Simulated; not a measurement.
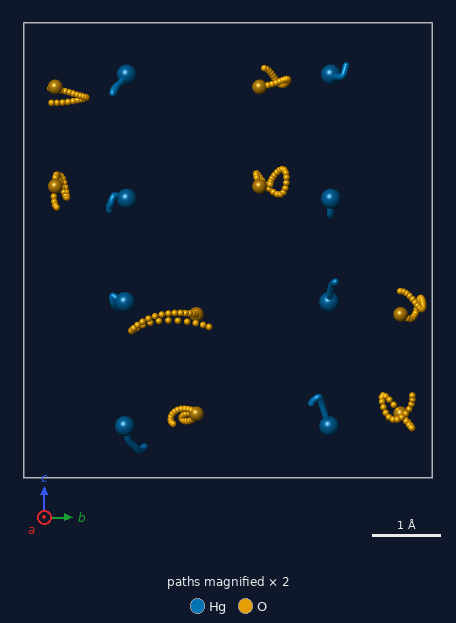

Molecular dynamics of a 16-atom cell of HgO (set up in Pnma), 110 fs long. Dots mark each atom's position at evenly spaced times, in the colour of its element; spheres stand at the starting positions. The excursions are magnified 2 times. Seen along the a axis in the simulation cell.

Theory: DFT PBE+D3(BJ), scalar-relativistic, plane waves, PAW. Run with plane-wave cutoff 420 eV; k-point mesh 2 × 2 × 2; Fermi-Dirac smearing 0.103 eV; volume 1.04 times that of the reference cell; constant energy (NVE); velocities drawn for 1200 K; time step 2 fs.

Q: Describe the motion.

A: Root-mean-square distances from the starting positions over the second half, with the common drift of all atoms taken out: O 0.23 Å, Hg 0.23 Å. The run lasts only 110 fs, too short to tell vibration from diffusion.

Run time: the PBE+D3(BJ) dynamics run behind this (16 atoms in its input) took 81 s (wall time) on 4 threads (processor not recorded). The program was a development build.
